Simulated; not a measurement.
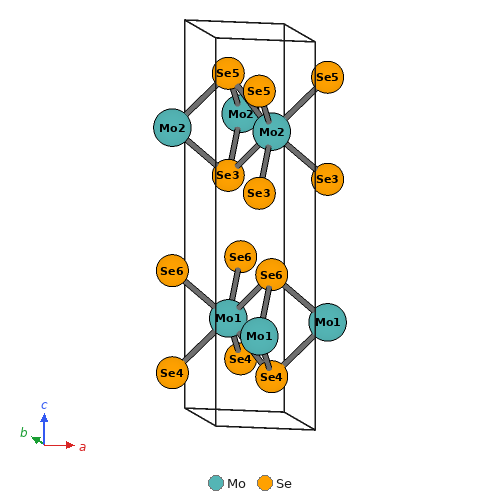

The system is MoSe₂ (P6_3/mmc, No. 194; 6 atoms in the cell); the picture shows the reference structure. The energy is mapped over volume and the cell's shape. First axis: volume per atom. Second axis: c/a of the conventional cell. Nothing is relaxed (fractional coordinates fixed). The scan uses a 7 × 7 grid. Points are written as (first, second). Energies are in meV/atom, from the lowest grid point. Level of theory: DFT PBE+D3(BJ), scalar-relativistic, plane waves, PAW. Settings: cutoff 420 eV, k-mesh 12×12×4 in the order of the run's cell vectors, gaussian smearing 0.05 eV, no spin polarisation.

Its coordinates:

```
CELL_PARAMETERS angstrom
3.27672 0.00000 0.00000
-1.63836 2.83772 0.00000
0.00000 0.00000 12.73059
ATOMIC_POSITIONS crystal
Mo 0.33333 0.66667 0.25000
Mo 0.66667 0.33333 0.75000
Se 0.33333 0.66667 0.61850
Se 0.66667 0.33333 0.11850
Se 0.33333 0.66667 0.88150
Se 0.66667 0.33333 0.38150
```

Range: volume per atom from 18.15 to 21.31 Å³; c/a of the conventional cell from 3.586 to 4.210.

### What landscape does the calculation give?

The lowest grid point is at (19.73 Å³, 3.885). No other kind of well shows on this grid. The highest grid point, (18.15 Å³, 3.586), lies 118 meV/atom above the lowest. Round the minimum the two coordinates are weakly coupled (coupling 0.14 in units of the two stiffnesses).

```csv
"c/a of the conventional cell ↓, volume per atom →",18.15,18.68,19.20,19.73,20.25,20.78,21.31
4.210,89,59,44,42,51,69,97
4.098,70,38,22,18,27,44,71
3.990,60,27,9,5,11,28,54
3.885,61,26,6,0,6,21,45
3.783,70,33,12,4,9,23,45
3.683,90,51,27,18,20,33,54
3.586,118,77,52,41,41,52,72
```

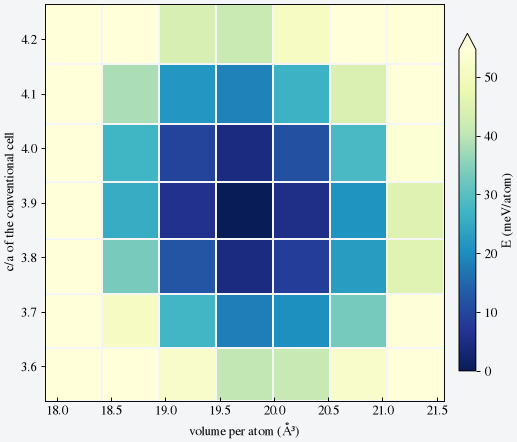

In the figure: one coloured cell a grid point, one colour for all values above the top of the scale.

Each point was launched as `dft run input.yaml --threads 2 --pin off --max-ram 4096MiB --backend cpu --events-out ev --progress --plain --runs-dir out`. The whole map (49 points run) took 19 min on 2 threads of Arm Neoverse N1, with other jobs on the host.

PAW datasets: the set soft_1.
